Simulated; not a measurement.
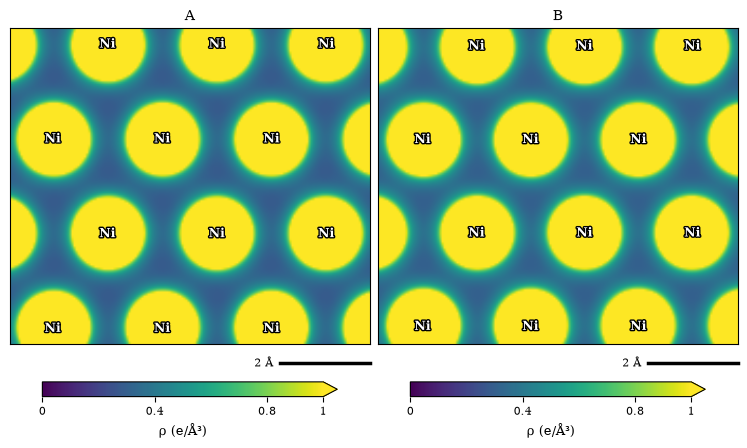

Ni. The valence electron density of two cells that differ in size, on the (111) plane of each (indices in the axes of the calculation cell), at one length scale and on one colour scale: A has 10.3 Å³ an atom and B 9.9.

All numbers below come from Kohn-Sham DFT of a periodic cell, LDA, built-in PAW.

In a PAW calculation such maps are meaningful between the atoms, not at the nuclei.

The larger cell:

```
CELL_PARAMETERS angstrom
0.00000 1.72591 1.72591
1.72591 0.00000 1.72591
1.72591 1.72591 0.00000
ATOMIC_POSITIONS crystal
Ni 0.00000 0.00000 0.00000
```

The smaller cell: a = 2.407 Å, b = 2.407 Å, c = 2.407 Å, α = 60.00°, β = 60.00°, γ = 60.00°.

What does the compression do to the bonding and the properties?

Answer. From the larger cell to the smaller, Ni–Ni goes from 2.44 to 2.41 Å, and the density at its midpoint from 0.35 to 0.38 e/Å³; the pressure goes from −6 to 4.7 GPa.

Run times: two timed runs behind this (LDA single point) took 1.8 s of wall time each, on 2 threads of Arm Neoverse V2. Launch command: `dft run input.yaml --threads 2 --pin off --max-ram 5632MiB --backend cpu --events-out ev --progress --plain --runs-dir out`. The hosts were shared, and the program was a development build.
